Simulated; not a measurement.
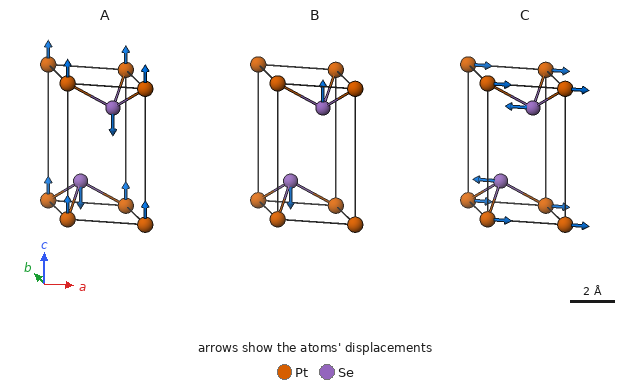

Modes of solid PtSe2, space group P-3m1 (No. 164), at the zone centre (one member of each degenerate set). The blue arrows are the displacements of the atoms (eigenvector over the root of the mass), of arbitrary overall length and sign. The picture is a ball-and-stick view of the cell of the calculation, seen slightly off an axis.

All numbers below come from an electronic-structure code, DFT PBE, scalar-relativistic, plane waves, PAW.

Frequencies are those without the non-analytic (LO–TO) term.

> Which are infrared-active and which Raman-active?

A is A₂u, infrared-active by symmetry (222 cm⁻¹). B is A₁g, Raman-active by symmetry (196 cm⁻¹). C is E_u, infrared-active by symmetry (213 cm⁻¹). The crystal has a centre of inversion, so no mode is both.

Limits of the set-up: without a dispersion correction the spacing of layers or molecules that only dispersion holds together is unreliable.

Run time: the PBE phonon run behind this took 9.5 min (wall time) on one thread of AMD EPYC (Zen 3), with a peak memory of 1.6 GiB. The host was shared with other jobs. The program was a development build.
